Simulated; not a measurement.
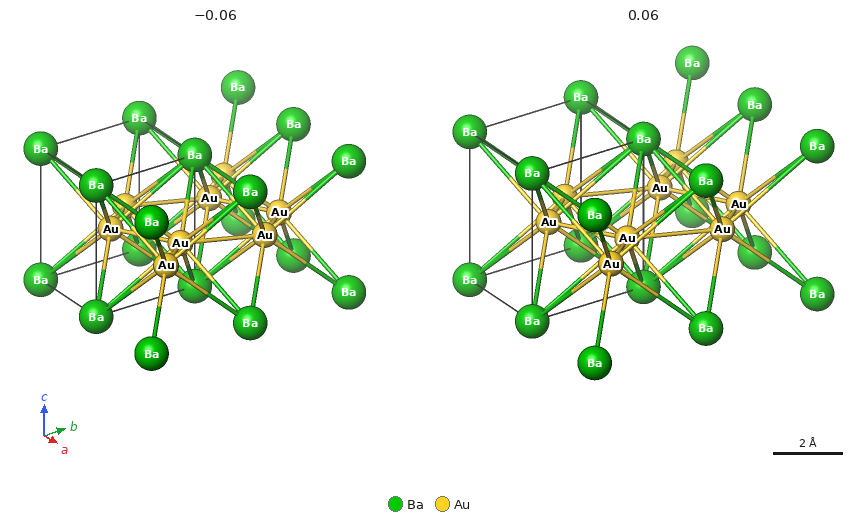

Crystalline BaAu₂ (set up in P6/mmm), under equal strain along all axes (cell held, atoms fixed by symmetry), with energies (extrapolated to zero smearing) counted from the relaxed crystal, which is the row at zero. The picture shows the first and the last member. Style: ball-and-stick. Shown: the cell of the calculation, repeated 2 × 2 × 1 with one cell outlined, slightly off an axis.

Computed with an electronic-structure code: DFT r2SCAN, scalar-relativistic, plane waves, PAW. (plane-wave cutoff 500 eV; k-point mesh 12 × 12 × 12; occupations gaussian; smearing width 0.1 eV; no spin polarisation)

```
strain  energy (meV/atom)  a (Å)  c (Å)
 −0.06             206.11  4.548  3.950
 −0.04              84.00  4.644  4.034
 −0.02                  ?      ?      ?
   0.0               0.00  4.838  4.202
  0.02              16.53  4.935  4.286
  0.04              60.92  5.031  4.370
  0.06             126.61  5.128  4.454
```

### Estimate the missing row from the others, and compare with the calculation.

A parabola through three neighbouring rows (−0.06, −0.04, 0.0) gives, with Lagrange weights, (−0.3333)(206.11) + (1.0000)(84.00) + (0.3333)(0.00) = 15.30 meV/atom. The calculation gives 19.27 meV/atom (a = 4.741 Å, c = 4.118 Å). The estimate is 3.97 meV/atom too low. From the first member to the last: Au–Ba 3.285 → 3.705 Å, Au–Au 2.626 → 2.961 Å.

The whole series:

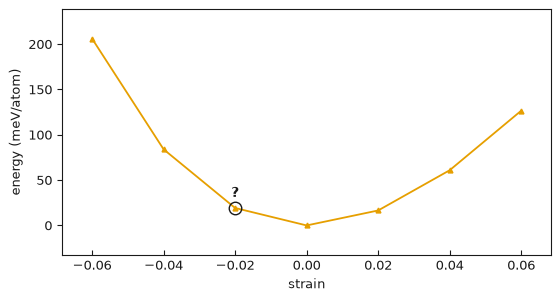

Whether another phase lies lower wasn't checked.

Time and hardware: 7 of the runs behind this (r2SCAN single point; inputs of 3 atoms) took 72 s to 1.8 min of wall time each (median 86 s), on one thread of Arm Neoverse N1. Launch command: `dft run input.yaml --threads 1 --pin off --max-ram 2560MiB --backend cpu --events-out ev --progress --plain --runs-dir out`. The hosts were shared, and the program was a development build.
